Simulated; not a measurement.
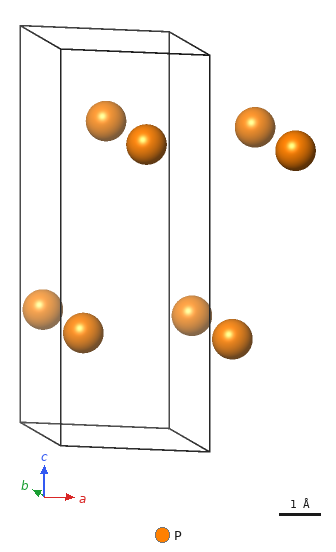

The starting point is a symmetric starting cell of P (made from another compound by putting P in place of Bi). Style: ball-and-stick. Shown: the cell of the calculation, repeated 2 × 2 × 1 with one cell outlined, slightly off an axis.

Computed with DFT PBEsol, scalar-relativistic, plane waves, PAW. Settings: plane-wave cutoff 420 eV; k-point mesh 15 × 15 × 6; occupations gaussian; smearing width 0.1 eV; no spin polarisation.

Change: All lengths are scaled by −2.1 % (volume −6.3 %), the atoms keeping their fractional coordinates. No relaxation follows. The starting cell wasn't computed here and needn't be at equilibrium, so the pressure needn't be due to the change alone.

> What does the calculation give for the changed structure?

The space group stays P6_3/mmc (No. 194). The pressure is −7.3 GPa (not all of it need come from the change, since the unchanged cell can be under pressure at this level too). The principal stresses (compression positive) are −0.8 GPa along c and −10.5 GPa across it. All forces vanish by symmetry.

Drawn alike, the variant:

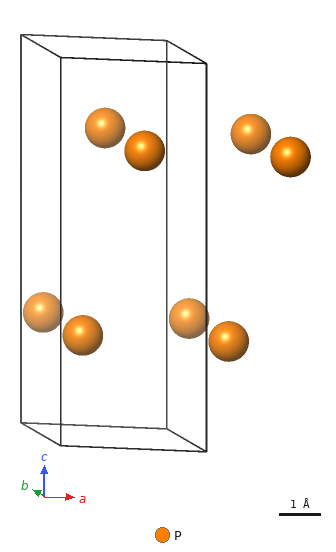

The PBEsol single point behind this (2 atoms in its input) took 16 s of wall time on one thread (processor not recorded). Launch command: `dft run input.yaml --threads 1 --pin off --max-ram 1331MiB --backend cpu --events-out ev --progress --plain --runs-dir out`. The program was a development build.
